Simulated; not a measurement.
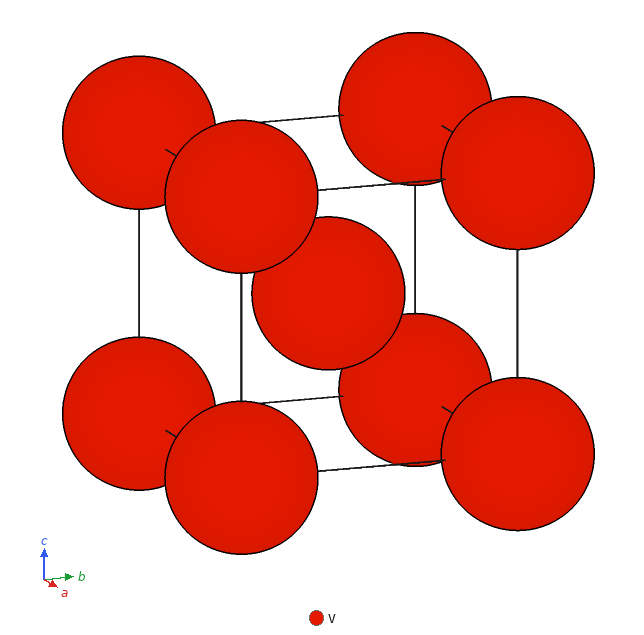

This spheres-only model is shown slightly off an axis. Atoms at the boundary of the drawn cell (a repeat of the simulation cell) (the box) are drawn once for each face, edge or corner they touch.

Cell parameters: a = 3.09 Å, b = 3.09 Å, c = 3.03 Å, α = 90.00°, β = 90.00°, γ = 90.00°.

### How many atoms count towards one cell?

2 (vanadium), counting shared atoms by their share.

### Which symmetric structure lies closest to this one?

Strictly the space group is I4/mmm (No. 139, within 0.01 Å). It is a distorted form of a body-centred cubic structure, space group Im-3m (No. 229) within 0.25 Å: body-centred cubic (W type).

Its origin is a measured structure from the Crystallography Open Database. The cell was then strained or its atoms displaced on purpose. It went into a calculation with the program.

At this level of theory the cell isn't at rest (stretched, at -17 GPa), so its distances can differ from those at equilibrium, the more so the softer the solid.

Cost: the run behind this took 53 s of wall time on one thread of Arm Neoverse V1, with a peak memory of 0.78 GiB. The command was `dft run input.yaml --threads 1 --pin off --max-ram 3072MiB --backend cpu --events-out ev --progress --plain --runs-dir out`. The host was shared with other jobs. The program was a development build.
